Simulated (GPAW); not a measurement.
This input was run:

```python
from ase import Atoms
from ase.dft.bandgap import bandgap
from ase.io import write
from ase.units import GPa
from gpaw import GPAW, PW

atoms = Atoms(['Si', 'Si', 'Si', 'O', 'O', 'O', 'O', 'O', 'O'],
              cell=[[4.9149661767, 0.0, 0.0],
                    [-2.4574830884, 4.2564855678, 0.0],
                    [0.0, 0.0, 5.43130114]],
              scaled_positions=[[0.46891141, 0.0, 0.3333333333],
                                [0.0, 0.46891141, 0.6666666667],
                                [0.53108859, 0.53108859, 0.0],
                                [0.85582882, 0.58660571, 0.8817756867],
                                [0.73077689, 0.14417118, 0.5484423533],
                                [0.41339429, 0.26922311, 0.21510902],
                                [0.14417118, 0.73077689, 0.4515576467],
                                [0.58660571, 0.85582882, 0.1182243133],
                                [0.26922311, 0.41339429, 0.78489098]],
              pbc=True)

calc = GPAW(mode=PW(800),
            xc='LDA',
            kpts={'size': (4, 4, 4), 'gamma': True},
            occupations={'name': 'fermi-dirac', 'width': 0.05},
            nbands=43,
            convergence={'density': 1e-05, 'energy': 1e-05},
            maxiter=150,
            txt='gpaw.txt')
atoms.calc = calc
energy = atoms.get_potential_energy()
forces = atoms.get_forces()
stress = atoms.get_stress()
calc.write('gs.gpw')
write('result.traj', atoms)
print(f'Energy: {energy:.6f} eV')
print('Forces (eV/A):')
print(forces.round(4))
print('Stress (GPa):', (stress / GPa).round(3))
print('Fermi level:', round(calc.get_fermi_level(), 4), 'eV')
print(f'Gap: {bandgap(calc)[0]:.4f} eV, direct: {bandgap(calc, direct=True)[0]:.4f} eV')

path = atoms.cell.bandpath('GMKGALHA,LM,KH', npoints=80, eps=1e-4)
bs_calc = calc.fixed_density(kpts=path, symmetry='off', nbands=66,
                             convergence={'bands': 'CBM+6.0', 'eigenstates': 1e-6}, txt='bands.txt')
bs = bs_calc.band_structure()
bs.write('bs.json')
print(f'Gap on the path: {bandgap(bs_calc)[0]:.4f} eV')
```

System: SiO$_{2}$, space group P3_121 (No. 152), 9 atoms in the cell.

Method: LDA, the program's PAW data sets (release 1.2.1) made for this functional, no spin polarisation, no spin-orbit coupling, 4×4×4 k mesh, 800 eV cutoff (GPAW).

What will the band structure look like? The path is Γ–M–K–Γ–A–L–H–A|L–M|K–H.

The material is gapped. The gap along this path is 5.75 eV and indirect, from the valence-band top at K to the conduction-band bottom at Γ; the smallest direct gap is 6.05 eV, between Γ and A. At M the top valence band lies only 0.04 eV lower. The top valence level at K is a single band, not degenerate (spin aside). The top valence band spans 0.6 eV and the lowest conduction band 3.1 eV. The direct gaps are 6.07 eV at Γ, 8.06 eV at M and 7.78 eV at A.

LDA, GGA and most meta-GGA functionals understate gaps.

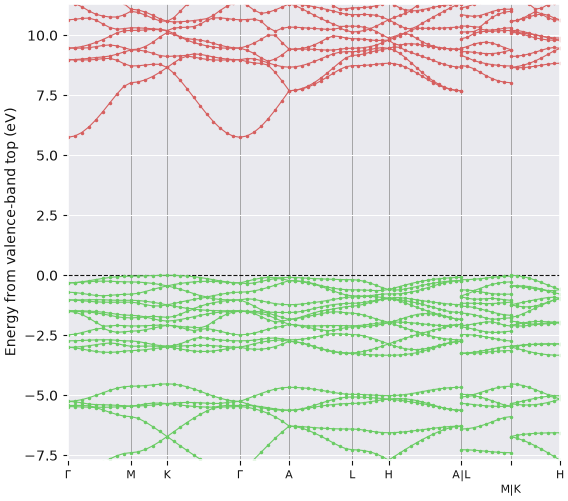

Band structure. Energies are counted from the top of the valence band.

The LDA band structure behind this (9 atoms in its input) took 8.2 min of wall time on one thread of Arm Neoverse V1. The host was shared with other jobs.
